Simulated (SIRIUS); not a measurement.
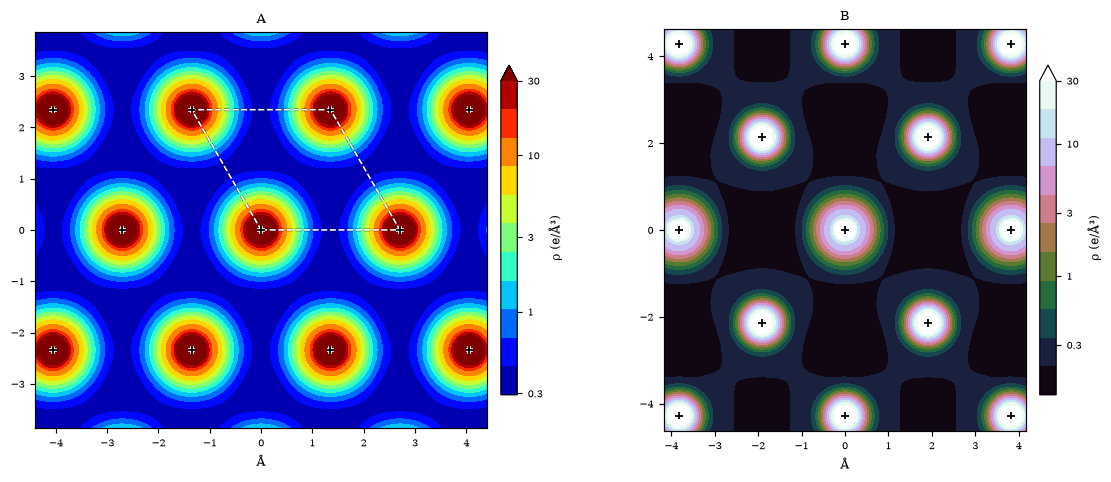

The electron density of 2 systems, each on a plane through atoms (crosses mark nuclei in the plane).

All numbers below come from SIRIUS, Kohn-Sham DFT of a periodic cell, PBE, all-electron FP-LAPW.

System 1: TiAl3, the (100) plane of the conventional cell. Space group I4/mmm; a cell that goes back to a database of computed crystals (as listed there, or changed since), not necessarily the ambient phase.

```yaml
crystal:
  lattice:
    - [3.82221, 0.00000, 0.00000]
    - [0.00000, 3.82221, 0.00000]
    - [0.00000, 0.00000, 8.56134]
  atoms:
    - { symbol: Ti, position: [0.00000, 0.00000, 0.00000] }
    - { symbol: Ti, position: [0.50000, 0.50000, 0.50000] }
    - { symbol: Al, position: [0.50000, 0.00000, 0.25000] }
    - { symbol: Al, position: [0.00000, 0.50000, 0.75000] }
    - { symbol: Al, position: [0.00000, 0.50000, 0.25000] }
    - { symbol: Al, position: [0.50000, 0.00000, 0.75000] }
    - { symbol: Al, position: [0.00000, 0.00000, 0.50000] }
    - { symbol: Al, position: [0.50000, 0.50000, 0.00000] }
```

System 2: Ru, the (001) plane of the conventional cell. Space group P6₃/mmc.

### Match each panel to its system.

Panel A is system 2, Ru: the plane holds Ru. Ru–Ru (2.71 Å): ρ is about 0.39 e/Å³ halfway. Panel B is system 1, TiAl3: the plane holds Ti and Al. Ti–Al (2.87 Å): ρ is about 0.21 e/Å³ halfway.

Wall-clock times: PBE single point (2 atoms), 51 s on one thread of Intel Xeon Platinum 8259CL (Skylake/Cascade Lake); PBE band structure (4 atoms), 4.7 min on one thread of AMD EPYC 7R43 (Zen 3). This isn't a like-for-like benchmark. The hosts were shared with other jobs, which can slow a run.
